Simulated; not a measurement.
A periodic structure is given below.

```yaml
crystal:
  lattice:
    - [3.61468, 0.00000, 0.00000]
    - [-1.80734, 3.13040, 0.00000]
    - [0.00000, 0.00000, 17.78666]
  atoms:
    - { symbol: Te, position: [0.33333, 0.66667, 0.40049] }
    - { symbol: Te, position: [0.33333, 0.66667, 0.59951] }
    - { symbol: Mo, position: [0.00000, 0.00000, 0.50000] }
```

> Give a crystallographic description of this input.

It has the composition Te₂Mo. It has 3 atoms to the cell (2 Te, 1 Mo). Each Te has three Mo in a trigonal pyramidal arrangement at 2.74 Å. Mo bonds to six Te in a trigonal prismatic arrangement at 2.74 Å. The contacts within bonding distance build Te2Mo layers parallel to (001).

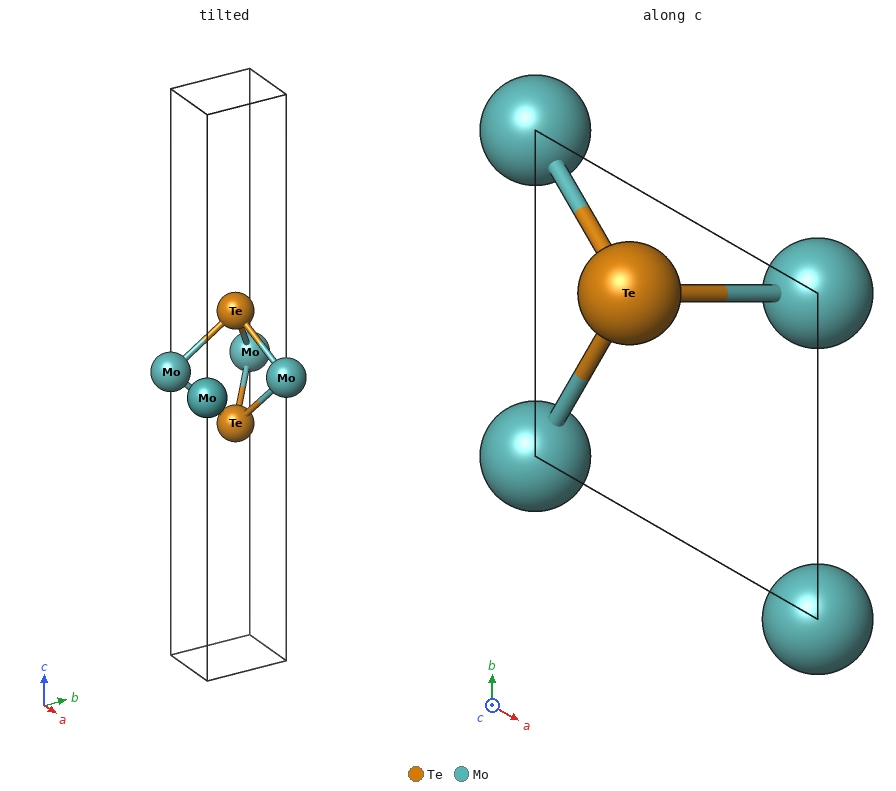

Drawn in the ball-and-stick manner and seen slightly off an axis and along the c axis. One simulation cell is framed, with atoms on its boundary repeated. Colours: tellurium orange, molybdenum teal.

It goes back to a structure listed in the Materials Project. Later steps of the study changed the cell or its atoms. It was run through an electronic-structure code as a DFT input.

The run behind this (3 atoms in its input, 2 SCF iterations) took 76 s (wall time) on one thread of Intel Xeon at 2.5 GHz (Skylake/Cascade Lake), with a peak memory of 0.85 GiB. The host was shared, and the program was a development build.
